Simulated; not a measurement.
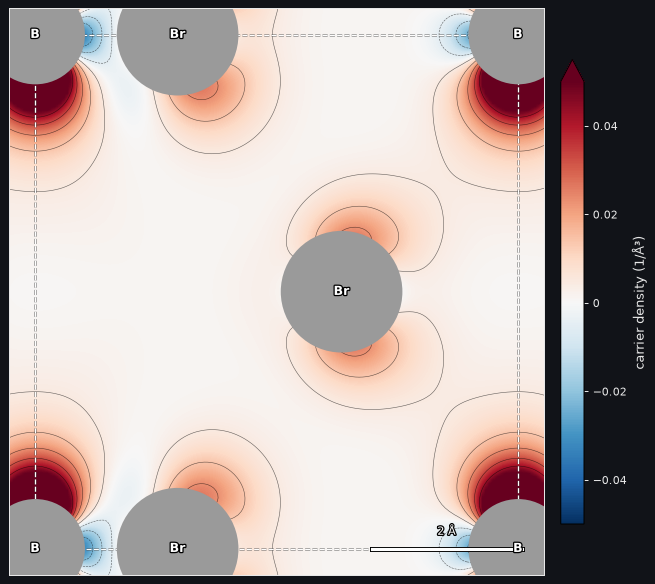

Figure 1: BBr3. Where the extra electron sits when 0.1 electron is added to the 8-atom cell of the calculation (uniform compensating background, atoms fixed); the change of density for each carrier, counted positive where the carrier is: a map on the (100) plane of the conventional cell, with grey discs over the atomic cores. Cores are masked to 0.7 Å (B) and 0.8 Å (Br).

Space group P6_3/m.

The calculation used an electronic-structure code, DFT PBE, scalar-relativistic, plane waves, PAW.

In a PAW calculation such maps are meaningful between the atoms, not at the nuclei.

**Describe the change of density.**

Summed over atomic cells sized by the Bader volumes, the added electron divides as Br about 90 % and B about 10 %; these cells fill under 10 % (B) and 95 % (Br) of the volume.
Over the whole cell, outside the cores, it is densest at the edge of the masked core of B.
The counter-flow of charge adds up to under 0.1 e for each carrier.
These are shares of the net change, screening included; the states that take the carrier can be more concentrated.

Timing: of two timed runs behind this (inputs of 8 atoms), the shorter needed 52 s of wall time and the longer 56 s, on 2 threads of Intel Xeon Platinum 8375C (Ice Lake). The hosts were shared, so the times are rough. The program was a development build.
